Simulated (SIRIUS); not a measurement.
# MgRh: 7 runs along one coordinate

System: MgRh (Pm-3m, 2 atoms in the cell).
Method: Kohn-Sham DFT of a periodic cell, PBE, dojo-sr-pbe-0.4.1-standard, no spin polarisation (SIRIUS 7.10.0).

The 7 runs differ only in the geometry, by an even scaling of the cell at fixed fractional positions. The structure derives from an entry of the Crystallography Open Database.

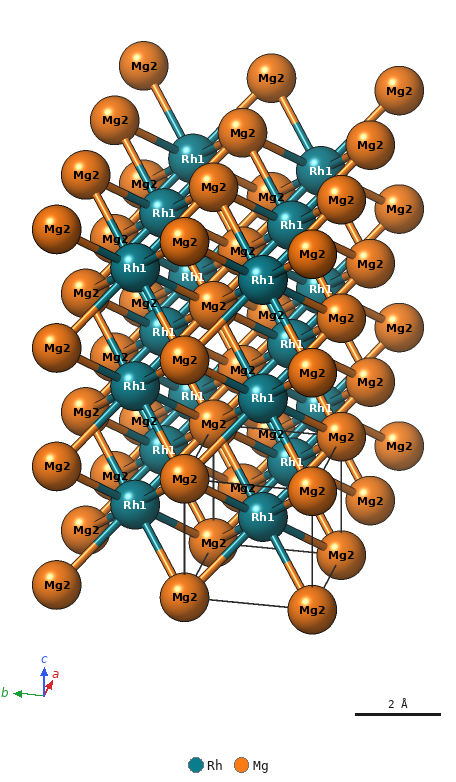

Figure 1. The structure of run 4 (ball-and-stick view of the cell of the calculation, repeated 3 × 2 × 3, seen at an oblique angle; atoms are numbered from 1 in the order of the input).

**Input of run 4**
```
{
  "control": {
    "processing_unit": "cpu",
    "verbosity": 2,
    "num_bands_to_print": 22,
    "print_forces": true,
    "print_stress": true
  },
  "parameters": {
    "electronic_structure_method": "pseudopotential",
    "xc_functionals": ["XC_GGA_X_PBE", "XC_GGA_C_PBE"],
    "gk_cutoff": 9.4,
    "pw_cutoff": 18.8,
    "ngridk": [9, 9, 9],
    "shiftk": [0, 0, 0],
    "smearing": "fermi_dirac",
    "smearing_width": 0.0018374661,
    "num_bands": 22,
    "num_mag_dims": 0,
    "num_dft_iter": 100,
    "energy_tol": 1e-08,
    "density_tol": 1e-06
  },
  "iterative_solver": {
    "type": "davidson",
    "min_tolerance": 1e-09,
    "tolerance_scale": [0.1, 0.25]
  },
  "mixer": {
    "type": "anderson",
    "beta": 0.7,
    "max_history": 8
  },
  "settings": {
    "tol_ne": 1e-10,
    "pseudo_grid_cutoff": 6.5
  },
  "unit_cell": {
    "lattice_vectors": [
      [5.85663920544, 0.0, 0.0],
      [0.0, 5.85663920544, 0.0],
      [0.0, 0.0, 5.85663920544]
    ],
    "atom_coordinate_units": "lattice",
    "atom_types": ["Rh", "Mg"],
    "atom_files": {
      "Mg": "Mg.json",
      "Rh": "Rh.json"
    },
    "atoms": {
      "Rh": [
        [0.5, 0.5, 0.5]
      ],
      "Mg": [
        [0.0, 0.0, 0.0]
      ]
    }
  }
}
```

Command:
```bash
upf_to_json Mg.upf
upf_to_json Rh.upf
OMP_NUM_THREADS=1 sirius.scf --input=sirius.json --output=out.json --task=0
```

Lattice vectors (Å) and fractional positions of run 4:
```
   3.099200    0.000000    0.000000
   0.000000    3.099200    0.000000
   0.000000    0.000000    3.099200
Rh  0.500000  0.500000  0.500000
Mg  0.000000  0.000000  0.000000
```

Run 6 differs from it as follows:
```diff
-      [5.85663920544, 0.0, 0.0],
-      [0.0, 5.85663920544, 0.0],
-      [0.0, 0.0, 5.85663920544]
+      [5.933709085737, 0.0, 0.0],
+      [0.0, 5.933709085737, 0.0],
+      [0.0, 0.0, 5.933709085737]
```

**Results, with one run withheld**

```tsv
run	volume per atom (Å³)	free energy per atom, from the lowest run given (meV)	pressure (GPa)
1	13.991	42.26	11.78
2	14.289	23.42	8.42
3	14.586	10.49	5.41
4	14.884	2.86	2.71
5	15.182	0.00	0.28
6	15.479	?	?
7	15.777	6.67	−3.85
```

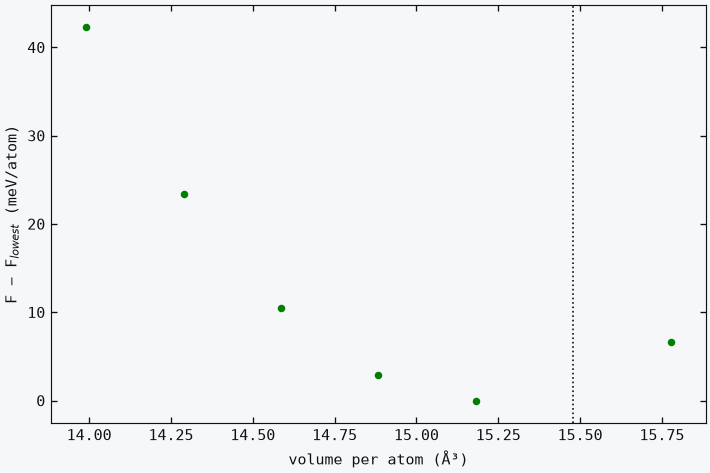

Figure 2. Free energy per atom of the runs given; the dotted line marks run 6.

What should run 6 give?

A cubic polynomial in V^(−2/3) (the Birch–Murnaghan form), fitted to the 6 runs given, misses them by at most 0.01 meV per atom. With x = V^(−2/3) − 0.16615 Å⁻², it reads F = 5.2984 + 3178.6 x + 4.7402e+05 x² + 6.4733e+05 x³ (meV per atom). At run 6 it gives 1.40 meV per atom, and the run itself gives 1.42. The slope of the fit gives a pressure −dF/dV of −1.83 GPa there, and the run prints −1.90 GPa. The two needn't agree exactly: the fit is approximate, and the printed stress carries an error of its own. The fit has its minimum at 15.227 Å³ per atom, where V d²F/dV² gives 116 GPa: the bulk modulus at this level, since symmetry fixes the shape and the positions.

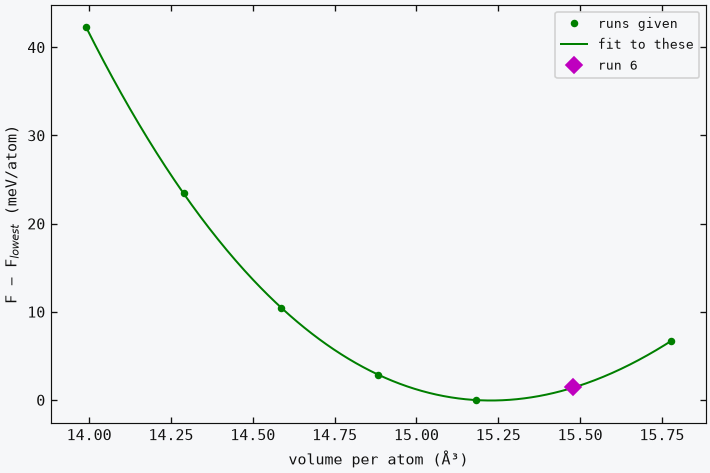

Figure 3. The fit and the withheld run.

**Some lines of the output (run 6)**
```
[...]
[find] Free energy (E-TS)             :    -176.71771361 (Ha),    -353.43542723 (Ry)
[find] Efermi                         :       0.48866149
[find] Total energy                   :    -176.71733918 (Ha),    -353.43467836 (Ry)
[find] Free energy (E-TS)             :    -176.71771407 (Ha),    -353.43542814 (Ry)
[find] Efermi                         :       0.48879256
[find] Total energy                   :    -176.71733928 (Ha),    -353.43467857 (Ry)
[find] Free energy (E-TS)             :    -176.71771407 (Ha),    -353.43542815 (Ry)
[find] Efermi                         :       0.48878404
[find] Total energy                   :    -176.71733932 (Ha),    -353.43467864 (Ry)
[find] Free energy (E-TS)             :    -176.71771408 (Ha),    -353.43542815 (Ry)
[find] Efermi                         :       0.48878101
[find] Total energy                   :    -176.71733931 (Ha),    -353.43467861 (Ry)
[find] Efermi                         :       0.48878203
[find] Efermi                         :       0.48878202
```

Timing: 7 timed runs behind this (PBE single point; inputs of 2 atoms) took 35 to 37 s of wall time each (median 36 s), on one thread of Arm Neoverse V2. The hosts were shared with other jobs.
